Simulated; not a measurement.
A series of calculations on ZrH

**1. Relaxation**

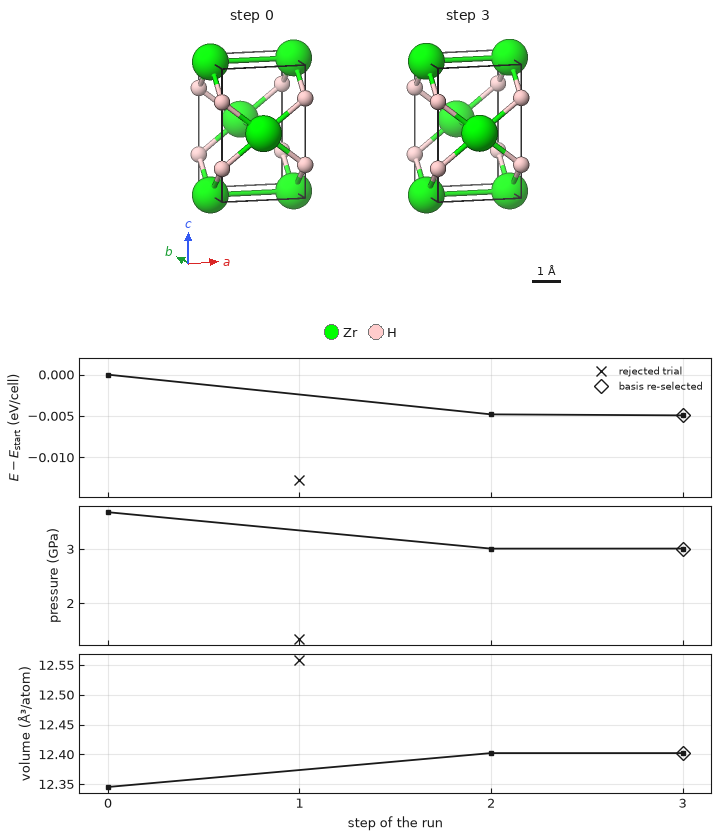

First and last geometry of a relaxation of a crystal of ZrH (set up in P4_2/mmc), with the history of the run. A ball-and-stick model of the cell of the calculation, seen slightly off an axis.

Case: relaxed at 3 GPa.

Level of theory: DFT PBEsol, scalar-relativistic, plane waves, PAW. Set-up: plane-wave cutoff 420 eV; k-point mesh 14 × 14 × 8; occupations gaussian; smearing width 0.1 eV; target pressure 3 GPa; no spin polarisation; cell and atoms relaxed; force threshold 0.008 eV/Å; at most 50 steps.

**Did the run converge, and what did it change?**

It converged. The energy falls by 4.9 meV per cell of the calculation in 1 accepted move (3 points after the start). With the target pressure of 3 GPa, the enthalpy E + pV changes by −0.7 meV per cell of the calculation. All forces vanish by symmetry, so only the cell relaxes. Pressure: 3.68 GPa at the start and 3.01 GPa at the end. The line search rejected the trial step at point 1 of the run, counted from 0. At 1 point the geometry stayed and the basis and grid were re-selected for the new cell (energy shift of 0.1 meV per cell of the calculation at most each time). No atom moves by more than 0.005 Å relative to the cell. Cell: a = b unchanged at 3.160 Å, c 4.944 → 4.967 Å (+0.5 %). Volume +0.5 %. Some distances before and after: Zr–Zr 3.332 → 3.341 Å. The space group stays P4_2/mmc (No. 131).

**2. Relaxation**

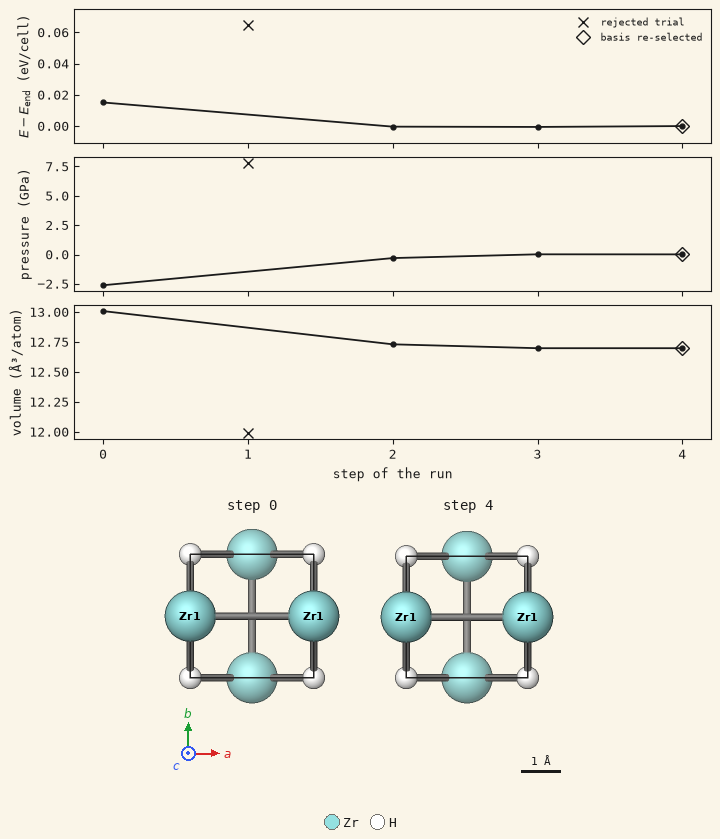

First and last geometry of a relaxation of a crystal of ZrH (set up in P4_2/mmc), with the history of the run. Style: ball-and-stick. Shown: the cell of the calculation, along the c axis.

The calculation used an electronic-structure code, DFT PBEsol, scalar-relativistic, plane waves, PAW.

The input:
```yaml
crystal:
  lattice:
    - [3.2427916985, 0.0, 0.0]
    - [0.0, 3.2427916985, 0.0]
    - [0.0, 0.0, 4.948]
  atoms:
    - { symbol: Zr, position: [0.0, 0.5, 0.0] }
    - { symbol: Zr, position: [0.5, 0.0, 0.5] }
    - { symbol: H, position: [0.0, 0.0, 0.75] }
    - { symbol: H, position: [0.0, 0.0, 0.25] }
basis:
  ecutwfc: 420
kpoints:
  mp_grid: { grid: [14, 14, 8] }
hamiltonian:
  xc: pbesol
scf:
  occupations: { method: gaussian, width: 0.1 }
output:
  forces: true
  stress: true
  eigenvalues: true
  write_density: true
  write_potential: true
  elf: true
  volumetric_format: npy
relax:
  adjacent_minimum: "off"
  f_tol: 0.005
  max_steps: 80
  cell: { stress_tol: 0.05 }
```

Command:
```bash
dft run input.yaml --threads 1 --pin off --max-ram 2560MiB --backend cpu --events-out ev --progress --plain --runs-dir out
```

### Read the history and describe the run.

It converged. Over 2 accepted moves (4 points after the start) the energy falls by 15.1 meV per cell of the calculation. All forces vanish by symmetry, so only the cell relaxes. Pressure: −2.62 GPa at the start and 0.01 GPa at the end. The line search rejected the trial step at point 1 of the run, counted from 0. The SCF was repeated once at an unchanged geometry on a basis and grid sized afresh for the cell, which shifted the energy by 0.6 meV per cell of the calculation at most. The atoms keep their places relative to the cell (all moves are under 0.005 Å). Cell: a = b 3.243 → 3.190 Å (−1.6 %), c 4.948 → 4.991 Å (+0.9 %). Volume −2.4 %. Among the contacts that change: Zr1–Zr1 3.243 → 3.190 Å, Zr1–H3 2.039 → 2.025 Å, Zr1–Zr2 3.373 → 3.364 Å. The space group stays P4_2/mmc (No. 131). Cost: 49 s on 1 thread of Arm Neoverse V1, with other jobs on the host, peak memory 0.43 GiB.

| step | E − E(0), meV/atom | pressure, GPa | volume, Å³/atom | note |
| --- | --- | --- | --- | --- |
| 0 | 0.00 | -2.62 | 13.008 |  |
| 1 | 12.40 | 7.80 | 11.988 | rejected |
| 2 | -3.87 | -0.30 | 12.731 |  |
| 3 | -3.92 | 0.02 | 12.698 |  |
| 4 | -3.78 | 0.01 | 12.698 | same geometry, new basis |

**3. A change**

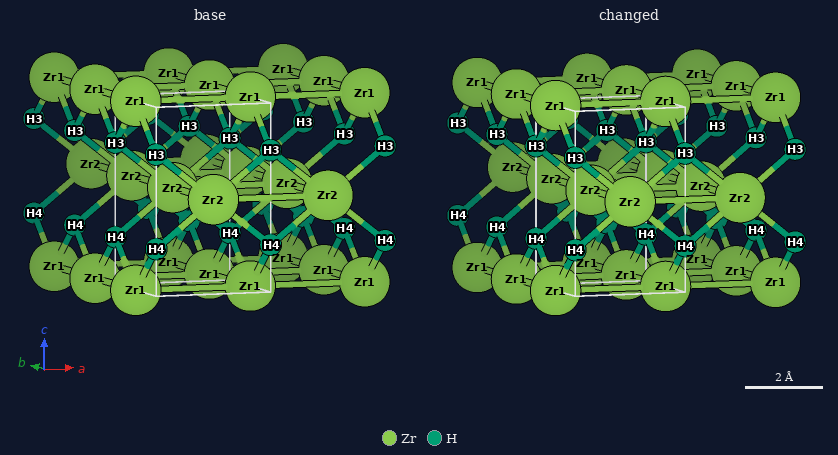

Left: a crystal of ZrH (set up in P4_2/mmc). Right: the same structure after one change, at the same scale. A ball-and-stick model of the cell of the calculation, repeated 2 × 3 × 1 with one cell outlined, seen slightly off an axis.

These are results of DFT PBEsol, scalar-relativistic, plane waves, PAW, not measurements. Settings: plane-wave cutoff 420 eV; k-point mesh 14 × 14 × 8; occupations gaussian; smearing width 0.1 eV; no spin polarisation.

The crystal is put under a hydrostatic pressure of 15 GPa. Cell and atoms are relaxed at that pressure.

### How do the computed properties respond?

Cell: a = b 3.190 → 3.064 Å (−4.0 %), c 4.991 → 4.884 Å (−2.1 %). Volume −9.7 %. No atom moves by more than 0.005 Å relative to the cell. Some distances before and after: Zr–Zr 3.190 → 3.064 Å, H–Zr 2.025 → 1.959 Å. The space group stays P4_2/mmc (No. 131). The energy rises by 53.6 meV per atom. Pressure: 0.0 GPa before, 15.0 GPa after.

**4. Series**

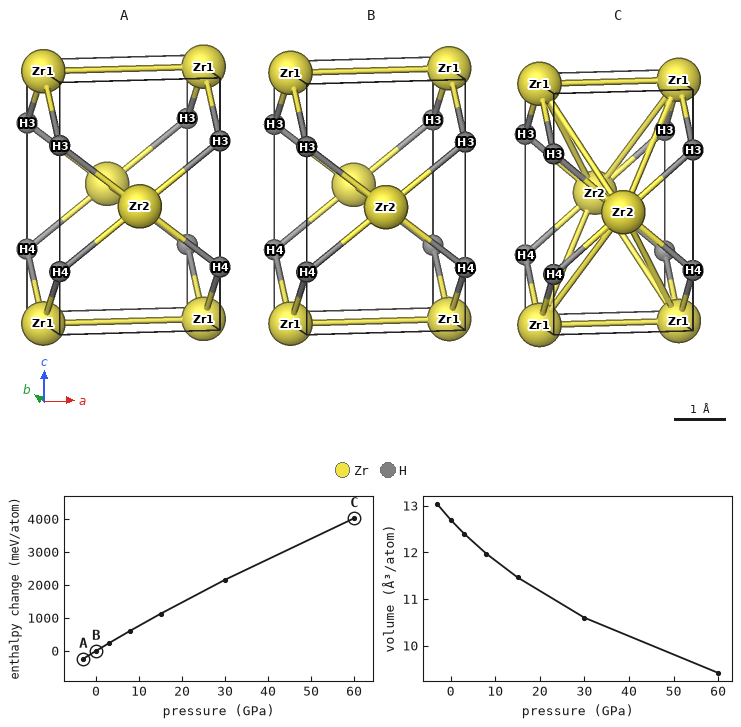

Members of a series of calculations on crystalline ZrH (set up in P4_2/mmc), marked on the first curve. Style: ball-and-stick. Shown: the cell of the calculation, slightly off an axis.

The calculation used DFT PBEsol, scalar-relativistic, plane waves, PAW. (plane-wave cutoff 420 eV; occupations gaussian; smearing width 0.1 eV; no spin polarisation) The k-mesh is chosen for each cell (14×14×8, 14×14×10).

Describe the series.

Answer. The structure is relaxed at several pressures. A (pressure −3.0 GPa): enthalpy change −241 meV/atom, volume 13.03 Å³ per atom. B (pressure 0.0 GPa): enthalpy change 0.0 meV/atom, volume 12.70 Å³ per atom. C (pressure 60.0 GPa): enthalpy change 4023 meV/atom, volume 9.42 Å³ per atom. The rest compares A with C. The volume changes by −27.7 %, with a = b 3.222 → 2.801 Å (−13.1 %), c 5.021 → 4.800 Å (−4.4 %). Some distances before and after: Zr–Zr 3.222 → 2.801 Å, Zr–Zr 3.390 → 3.112 Å, H–Zr 2.042 → 1.844 Å.
